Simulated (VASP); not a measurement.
Optical-spectrum calculation of BN (part 3 of 3)

BN (F-43m, 2 atoms in the cell); Kohn-Sham DFT of a periodic cell, optB88-vdW, VASP PAW PBE potentials, recommended, release 54, spin-polarised (VASP 6.6.1); cutoff 520 eV, 13×13×13 k-mesh, fermi-dirac of 0.05 eV, collinear spins. The structure derives from a Materials Project entry. It belongs to a series of runs on one base structure; here: volume scaled by 1.08.

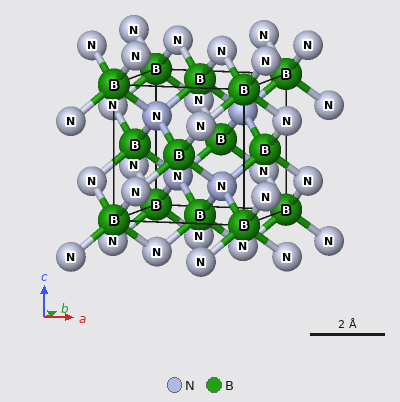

Fig. 1: The input geometry (ball-and-stick view of the cell 4 times as large as that of the calculation, set on its symmetry axes, seen slightly off an axis; neighbours outside the cell are drawn fainter).

### Parts of OUTCAR, continued
```
   137.62416     0.95509     0.95509     0.95509    -0.00000    -0.00000    -0.00000
   139.04296     0.95607     0.95607     0.95607    -0.00000    -0.00000    -0.00000
   140.46177     0.95703     0.95703     0.95703    -0.00000    -0.00000    -0.00000

  frequency dependent IMAGINARY DIELECTRIC FUNCTION (independent particle, no local field effects) current-current
     E(ev)      X         Y         Z        XY        YZ        ZX
  --------------------------------------------------------------------------------------------------------------
     0.00000    10.45671    10.45671    10.45671     0.00000     0.00000     0.00000
     1.41881     0.53832     0.53832     0.53832     0.00000     0.00000     0.00000
     2.83761     0.29503     0.29503     0.29503     0.00000     0.00000     0.00000
     4.25642     0.23280     0.23280     0.23280     0.00000     0.00000     0.00000
     5.67522     0.23109     0.23109     0.23109     0.00000     0.00000     0.00000
     7.09403     0.30322     0.30322     0.30322     0.00000     0.00000     0.00000
     8.51283     1.77642     1.77642     1.77642     0.00000     0.00000     0.00000
     9.93164     9.30589     9.30589     9.30589     0.00000    -0.00000     0.00000
    11.35045    16.87231    16.87231    16.87231     0.00000     0.00000     0.00000
    12.76925     6.69890     6.69890     6.69890     0.00000     0.00000     0.00000
    14.18806     7.17016     7.17016     7.17016    -0.00000     0.00000     0.00000
    15.60686     2.56360     2.56360     2.56360    -0.00000     0.00000    -0.00000
    17.02567     1.83399     1.83399     1.83399     0.00000    -0.00000    -0.00000
    18.44447     1.03599     1.03599     1.03599    -0.00000    -0.00000     0.00000
    19.86328     1.25054     1.25054     1.25054    -0.00000    -0.00000     0.00000
    21.28209     0.85130     0.85130     0.85130    -0.00000    -0.00000    -0.00000
    22.70089     0.89871     0.89871     0.89871     0.00000    -0.00000     0.00000
    24.11970     0.63090     0.63090     0.63090    -0.00000    -0.00000    -0.00000
    25.53850     0.50836     0.50836     0.50836     0.00000     0.00000     0.00000
    26.95731     0.54225     0.54225     0.54225    -0.00000    -0.00000     0.00000
    28.37611     0.48879     0.48879     0.48879    -0.00000    -0.00000    -0.00000
    29.79492     0.59718     0.59718     0.59718    -0.00000     0.00000     0.00000
    31.21373     0.33515     0.33515     0.33515    -0.00000     0.00000     0.00000
    32.63253     0.43349     0.43349     0.43349     0.00000     0.00000    -0.00000
    34.05134     0.24137     0.24137     0.24137    -0.00000    -0.00000     0.00000
    35.47014     0.14887     0.14887     0.14887    -0.00000     0.00000    -0.00000
    36.88895     0.16922     0.16922     0.16922     0.00000     0.00000    -0.00000
    38.30776     0.11681     0.11681     0.11681     0.00000     0.00000    -0.00000
    39.72656     0.17284     0.17284     0.17284     0.00000    -0.00000     0.00000
    41.14537     0.15888     0.15888     0.15888     0.00000    -0.00000     0.00000
    42.56417     0.18591     0.18591     0.18591     0.00000    -0.00000     0.00000
    43.98298     0.18893     0.18893     0.18893     0.00000     0.00000     0.00000
    45.40178     0.17578     0.17578     0.17578    -0.00000     0.00000     0.00000
    46.82059     0.10966     0.10966     0.10966     0.00000    -0.00000     0.00000
    48.23940     0.08835     0.08835     0.08835     0.00000     0.00000    -0.00000
    49.65820     0.08526     0.08526     0.08526    -0.00000     0.00000     0.00000
    51.07701     0.05276     0.05276     0.05276    -0.00000    -0.00000    -0.00000
    52.49581     0.07152     0.07152     0.07152     0.00000    -0.00000    -0.00000
    53.91462     0.09651     0.09651     0.09651    -0.00000    -0.00000    -0.00000
    55.33342     0.08727     0.08727     0.08727    -0.00000     0.00000     0.00000
    56.75223     0.10289     0.10289     0.10289     0.00000     0.00000    -0.00000
    58.17104     0.07077     0.07077     0.07077     0.00000     0.00000    -0.00000
    59.58984     0.06645     0.06645     0.06645    -0.00000    -0.00000    -0.00000
    61.00865     0.05149     0.05149     0.05149     0.00000    -0.00000    -0.00000
    62.42745     0.06033     0.06033     0.06033     0.00000    -0.00000    -0.00000
    63.84626     0.05067     0.05067     0.05067    -0.00000    -0.00000     0.00000
    65.26506     0.04751     0.04751     0.04751    -0.00000     0.00000    -0.00000
    66.68387     0.04884     0.04884     0.04884     0.00000     0.00000    -0.00000
    68.10268     0.04170     0.04170     0.04170     0.00000    -0.00000     0.00000
    69.52148     0.04016     0.04016     0.04016     0.00000     0.00000     0.00000
    70.94029     0.02558     0.02558     0.02558    -0.00000     0.00000    -0.00000
    72.35909     0.03302     0.03302     0.03302     0.00000     0.00000    -0.00000
    73.77790     0.03062     0.03062     0.03062     0.00000     0.00000     0.00000
    75.19670     0.02337     0.02337     0.02337    -0.00000     0.00000     0.00000
    76.61551     0.03103     0.03103     0.03103    -0.00000     0.00000     0.00000
    78.03432     0.03458     0.03458     0.03458     0.00000     0.00000    -0.00000
    79.45312     0.02637     0.02637     0.02637    -0.00000     0.00000     0.00000
    80.87193     0.02381     0.02381     0.02381     0.00000     0.00000     0.00000
    82.29073     0.02041     0.02041     0.02041     0.00000     0.00000    -0.00000
    83.70954     0.01673     0.01673     0.01673    -0.00000    -0.00000     0.00000
    85.12834     0.01550     0.01550     0.01550    -0.00000    -0.00000    -0.00000
    86.54715     0.01568     0.01568     0.01568     0.00000    -0.00000    -0.00000
    87.96596     0.01437     0.01437     0.01437     0.00000    -0.00000    -0.00000
    89.38476     0.02078     0.02078     0.02078     0.00000     0.00000    -0.00000
    90.80357     0.02479     0.02479     0.02479     0.00000     0.00000     0.00000
    92.22237     0.02256     0.02256     0.02256    -0.00000    -0.00000    -0.00000
    93.64118     0.01843     0.01843     0.01843     0.00000    -0.00000    -0.00000
    95.05998     0.01472     0.01472     0.01472    -0.00000     0.00000     0.00000
    96.47879     0.00950     0.00950     0.00950    -0.00000     0.00000    -0.00000
    97.89760     0.01162     0.01162     0.01162    -0.00000    -0.00000     0.00000
    99.31640     0.00471     0.00471     0.00471     0.00000     0.00000    -0.00000
   100.73521     0.00799     0.00799     0.00799    -0.00000    -0.00000    -0.00000
   102.15401     0.00454     0.00454     0.00454    -0.00000     0.00000     0.00000
   103.57282     0.00383     0.00383     0.00383    -0.00000     0.00000     0.00000
   104.99162     0.00334     0.00334     0.00334    -0.00000    -0.00000    -0.00000
   106.41043     0.00243     0.00243     0.00243    -0.00000    -0.00000    -0.00000
   107.82924     0.00273     0.00273     0.00273    -0.00000     0.00000     0.00000
   109.24804     0.00292     0.00292     0.00292    -0.00000    -0.00000    -0.00000
   110.66685     0.00018     0.00018     0.00018    -0.00000    -0.00000    -0.00000
   112.08565     0.00011     0.00011     0.00011    -0.00000    -0.00000    -0.00000
   113.50446     0.00005     0.00005     0.00005    -0.00000    -0.00000    -0.00000
   114.92327     0.00007     0.00007     0.00007    -0.00000    -0.00000    -0.00000
   116.34207     0.00003     0.00003     0.00003    -0.00000    -0.00000    -0.00000
   117.76088     0.00002     0.00002     0.00002    -0.00000    -0.00000    -0.00000
   119.17968     0.00002     0.00002     0.00002    -0.00000    -0.00000    -0.00000
   120.59849     0.00002     0.00002     0.00002    -0.00000    -0.00000    -0.00000
   122.01729     0.00001     0.00001     0.00001    -0.00000    -0.00000    -0.00000
   123.43610     0.00001     0.00001     0.00001    -0.00000    -0.00000    -0.00000
   124.85491     0.00001     0.00001     0.00001    -0.00000    -0.00000    -0.00000
   126.27371     0.00001     0.00001     0.00001    -0.00000    -0.00000    -0.00000
   127.69252     0.00001     0.00001     0.00001    -0.00000    -0.00000    -0.00000
   129.11132     0.00001     0.00001     0.00001    -0.00000    -0.00000    -0.00000
   130.53013     0.00001     0.00001     0.00001    -0.00000    -0.00000    -0.00000
   131.94893     0.00001     0.00001     0.00001    -0.00000    -0.00000    -0.00000
   133.36774     0.00001     0.00001     0.00001    -0.00000    -0.00000    -0.00000
   134.78655     0.00001     0.00001     0.00001    -0.00000    -0.00000    -0.00000
   136.20535     0.00001     0.00001     0.00001    -0.00000    -0.00000    -0.00000
   137.62416     0.00001     0.00001     0.00001    -0.00000    -0.00000    -0.00000
   139.04296     0.00001     0.00001     0.00001    -0.00000    -0.00000    -0.00000
   140.46177     0.00000     0.00000     0.00000    -0.00000    -0.00000    -0.00000

  frequency dependent      REAL DIELECTRIC FUNCTION (independent particle, no local field effects) current-current
     E(ev)        X           Y           Z          XY          YZ          ZX
  --------------------------------------------------------------------------------------------------------------
     0.00000     4.70781     4.70781     4.70781    -0.00000     0.00000     0.00000
     1.41881     4.76221     4.76221     4.76221    -0.00000     0.00000     0.00000
     2.83761     4.93766     4.93766     4.93766    -0.00000     0.00000     0.00000
     4.25642     5.27744     5.27744     5.27744    -0.00000     0.00000     0.00000
     5.67522     5.89341     5.89341     5.89341    -0.00000     0.00000     0.00000
     7.09403     7.12768     7.12768     7.12768    -0.00000     0.00000     0.00000
     8.51283    11.18053    11.18053    11.18053    -0.00000     0.00000     0.00000
     9.93164     9.97694     9.97694     9.97694    -0.00000    -0.00000    -0.00000
    11.35045     0.46091     0.46091     0.46091    -0.00000    -0.00000    -0.00000
    12.76925    -2.94725    -2.94725    -2.94725    -0.00000    -0.00000     0.00000
    14.18806    -2.11214    -2.11214    -2.11214    -0.00000    -0.00000    -0.00000
    15.60686    -2.72676    -2.72676    -2.72676     0.00000    -0.00000     0.00000
    17.02567    -1.64545    -1.64545    -1.64545    -0.00000    -0.00000     0.00000
    18.44447    -1.22551    -1.22551    -1.22551     0.00000    -0.00000     0.00000
    19.86328    -0.76671    -0.76671    -0.76671     0.00000    -0.00000    -0.00000
    21.28209    -0.22281    -0.22281    -0.22281    -0.00000    -0.00000     0.00000
    22.70089    -0.48681    -0.48681    -0.48681     0.00000    -0.00000     0.00000
    24.11970    -0.40322    -0.40322    -0.40322     0.00000     0.00000    -0.00000
    25.53850     0.07322     0.07322     0.07322    -0.00000    -0.00000    -0.00000
    26.95731     0.00562     0.00562     0.00562    -0.00000    -0.00000     0.00000
    28.37611     0.10581     0.10581     0.10581     0.00000    -0.00000     0.00000
    29.79492     0.13468     0.13468     0.13468     0.00000    -0.00000     0.00000
    31.21373     0.36863     0.36863     0.36863     0.00000     0.00000    -0.00000
    32.63253     0.07671     0.07671     0.07671     0.00000    -0.00000    -0.00000
    34.05134     0.11939     0.11939     0.11939    -0.00000    -0.00000    -0.00000
    35.47014     0.27522     0.27522     0.27522     0.00000    -0.00000     0.00000
    36.88895     0.43620     0.43620     0.43620     0.00000    -0.00000    -0.00000
    38.30776     0.47952     0.47952     0.47952     0.00000    -0.00000    -0.00000
    39.72656     0.56463     0.56463     0.56463    -0.00000    -0.00000    -0.00000
    41.14537     0.59402     0.59402     0.59402     0.00000    -0.00000    -0.00000
    42.56417     0.62702     0.62702     0.62702     0.00000     0.00000     0.00000
    43.98298     0.61872     0.61872     0.61872    -0.00000    -0.00000    -0.00000
    45.40178     0.58219     0.58219     0.58219    -0.00000    -0.00000    -0.00000
    46.82059     0.58661     0.58661     0.58661     0.00000    -0.00000    -0.00000
    48.23940     0.61542     0.61542     0.61542    -0.00000    -0.00000    -0.00000
    49.65820     0.66751     0.66751     0.66751    -0.00000    -0.00000    -0.00000
    51.07701     0.67667     0.67667     0.67667     0.00000    -0.00000    -0.00000
    52.49581     0.69916     0.69916     0.69916     0.00000    -0.00000    -0.00000
    53.91462     0.74308     0.74308     0.74308     0.00000     0.00000    -0.00000
    55.33342     0.74215     0.74215     0.74215     0.00000    -0.00000    -0.00000
    56.75223     0.72949     0.72949     0.72949     0.00000    -0.00000    -0.00000
    58.17104     0.74257     0.74257     0.74257    -0.00000    -0.00000     0.00000
    59.58984     0.76081     0.76081     0.76081    -0.00000    -0.00000     0.00000
    61.00865     0.77840     0.77840     0.77840     0.00000    -0.00000     0.00000
    62.42745     0.76590     0.76590     0.76590     0.00000    -0.00000    -0.00000
    63.84626     0.78588     0.78588     0.78588    -0.00000    -0.00000    -0.00000
    65.26506     0.78773     0.78773     0.78773     0.00000     0.00000     0.00000
    66.68387     0.81495     0.81495     0.81495     0.00000    -0.00000    -0.00000
    68.10268     0.79700     0.79700     0.79700     0.00000    -0.00000     0.00000
    69.52148     0.80565     0.80565     0.80565     0.00000    -0.00000     0.00000
    70.94029     0.81924     0.81924     0.81924    -0.00000    -0.00000    -0.00000
    72.35909     0.82777     0.82777     0.82777     0.00000    -0.00000     0.00000
    73.77790     0.83836     0.83836     0.83836     0.00000    -0.00000    -0.00000
    75.19670     0.85003     0.85003     0.85003     0.00000    -0.00000    -0.00000
    76.61551     0.85656     0.85656     0.85656     0.00000    -0.00000     0.00000
    78.03432     0.85725     0.85725     0.85725     0.00000     0.00000    -0.00000
    79.45312     0.85397     0.85397     0.85397     0.00000    -0.00000    -0.00000
    80.87193     0.86417     0.86417     0.86417    -0.00000    -0.00000     0.00000
    82.29073     0.86516     0.86516     0.86516     0.00000    -0.00000    -0.00000
    83.70954     0.87074     0.87074     0.87074     0.00000    -0.00000    -0.00000
    85.12834     0.87543     0.87543     0.87543     0.00000    -0.00000    -0.00000
    86.54715     0.88575     0.88575     0.88575     0.00000    -0.00000     0.00000
    87.96596     0.89215     0.89215     0.89215    -0.00000    -0.00000    -0.00000
    89.38476     0.88801     0.88801     0.88801     0.00000    -0.00000    -0.00000
    90.80357     0.88988     0.88988     0.88988    -0.00000    -0.00000     0.00000
    92.22237     0.89200     0.89200     0.89200     0.00000    -0.00000     0.00000
    93.64118     0.88606     0.88606     0.88606    -0.00000    -0.00000    -0.00000
    95.05998     0.88926     0.88926     0.88926     0.00000    -0.00000     0.00000
    96.47879     0.89456     0.89456     0.89456     0.00000    -0.00000     0.00000
    97.89760     0.89859     0.89859     0.89859     0.00000    -0.00000    -0.00000
    99.31640     0.90281     0.90281     0.90281     0.00000    -0.00000     0.00000
   100.73521     0.90771     0.90771     0.90771    -0.00000    -0.00000     0.00000
   102.15401     0.90999     0.90999     0.90999     0.00000    -0.00000     0.00000
   103.57282     0.91367     0.91367     0.91367     0.00000    -0.00000     0.00000
   104.99162     0.91555     0.91555     0.91555     0.00000    -0.00000    -0.00000
   106.41043     0.91678     0.91678     0.91678     0.00000    -0.00000     0.00000
   107.82924     0.92111     0.92111     0.92111    -0.00000    -0.00000    -0.00000
   109.24804     0.92057     0.92057     0.92057    -0.00000    -0.00000     0.00000
   110.66685     0.92462     0.92462     0.92462     0.00000    -0.00000     0.00000
   112.08565     0.92753     0.92753     0.92753     0.00000    -0.00000     0.00000
   113.50446     0.92997     0.92997     0.92997     0.00000    -0.00000     0.00000
   114.92327     0.93218     0.93218     0.93218     0.00000    -0.00000     0.00000
   116.34207     0.93424     0.93424     0.93424     0.00000    -0.00000     0.00000
   117.76088     0.93615     0.93615     0.93615     0.00000    -0.00000     0.00000
   119.17968     0.93795     0.93795     0.93795     0.00000    -0.00000     0.00000
   120.59849     0.93965     0.93965     0.93965     0.00000    -0.00000     0.00000
   122.01729     0.94127     0.94127     0.94127     0.00000    -0.00000     0.00000
   123.43610     0.94281     0.94281     0.94281     0.00000    -0.00000     0.00000
   124.85491     0.94428     0.94428     0.94428     0.00000    -0.00000     0.00000
   126.27371     0.94569     0.94569     0.94569     0.00000    -0.00000     0.00000
   127.69252     0.94703     0.94703     0.94703     0.00000    -0.00000     0.00000
   129.11132     0.94832     0.94832     0.94832     0.00000    -0.00000     0.00000
   130.53013     0.94956     0.94956     0.94956     0.00000    -0.00000     0.00000
   131.94893     0.95075     0.95075     0.95075     0.00000    -0.00000     0.00000
   133.36774     0.95190     0.95190     0.95190     0.00000    -0.00000     0.00000
   134.78655     0.95300     0.95300     0.95300     0.00000    -0.00000     0.00000
   136.20535     0.95406     0.95406     0.95406     0.00000    -0.00000     0.00000
   137.62416     0.95509     0.95509     0.95509     0.00000    -0.00000     0.00000
   139.04296     0.95607     0.95607     0.95607     0.00000    -0.00000     0.00000
   140.46177     0.95703     0.95703     0.95703     0.00000    -0.00000     0.00000

 total charge

# of ion       s       p       d       tot
------------------------------------------
    1        1.203   2.702   0.000   3.905
    2        0.644   1.245   0.000   1.888
--------------------------------------------------
tot          1.846   3.947   0.000   5.793

 magnetization (x)

# of ion       s       p       d       tot
------------------------------------------
    1        0.000  -0.000   0.000  -0.000
    2       -0.000  -0.000   0.000  -0.000
--------------------------------------------------
tot         -0.000  -0.000   0.000  -0.000
```

### CONTCAR
```
BN
   2.63060000000000
     0.0000000000000000    0.7071059305100000    0.7071059305100000
     0.7071059305100000    0.0000000000000000    0.7071059305100000
     0.7071059305100000    0.7071059305100000    0.0000000000000000
  N               B
     1     1
Direct
     0.2500000000000000    0.2500000000000000    0.2500000000000000
     0.0000000000000000    0.0000000000000000    0.0000000000000000

  0.00000000E+00  0.00000000E+00  0.00000000E+00
  0.00000000E+00  0.00000000E+00  0.00000000E+00
```

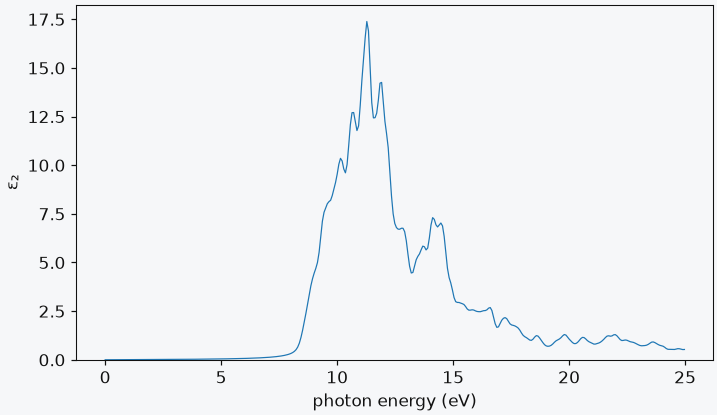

Fig. 2: Imaginary part of the dielectric function (first component that the program prints). The highest peak, 17.4, lies at 11.28 eV.

This output came from the following input.

### INCAR
```
SYSTEM = BN
PREC = Accurate
ENCUT = 520
EDIFF = 1E-7
ISMEAR = -1
SIGMA = 0.05
LREAL = .False.
LASPH = .True.
NELM = 80
ALGO = Normal
ISIF = 2
LWAVE = .False.
LCHARG = .False.
ISPIN = 2
MAGMOM = 0.5 0
LORBIT = 11
GGA = BO
LUSE_VDW = .True.
AGGAC = 0.0
PARAM1 = 0.1833333333
PARAM2 = 0.22
LOPTICS = .True.
NBANDS = 36
NEDOS = 2000
CSHIFT = 0.1
```

### KPOINTS
```
regular mesh
0
Gamma
  13 13 13
  0 0 0
```

### POSCAR
```
BN
2.6306
    0.000000000000      0.707105930510      0.707105930510
    0.707105930510      0.000000000000      0.707105930510
    0.707105930510      0.707105930510      0.000000000000
N B
1 1
Direct
    0.2500000000      0.2500000000      0.2500000000
    0.0000000000      0.0000000000      0.0000000000
```

Launch command:
```bash
cat potpaw_PBE.54/N/POTCAR potpaw_PBE.54/B/POTCAR > POTCAR
mpirun -np 1 vasp_std > vasp.out
```

### Results in brief

| quantity | value |
| --- | --- |
| outcome | converged |
| space group (tolerance 0.01 Å) | F-43m (216) |
| electrons treated | 8 |
| free energy | −15.4252 eV |
| Fermi energy of the self-consistent step | 7.112 eV |
| gap on the k-point mesh | 4.65 eV |
| net moment of the cell | 0.00 μB |
| pressure | −25.39 GPa |
| largest force (length of the vector) | under 0.001 eV/Å |
| hardware | 1 thread of Intel Xeon (Sapphire Rapids), 360 GiB of memory available, shared host |

### Remarks

The cell is under a tension of 25 GPa at this level, so it is not at its volume of zero pressure.
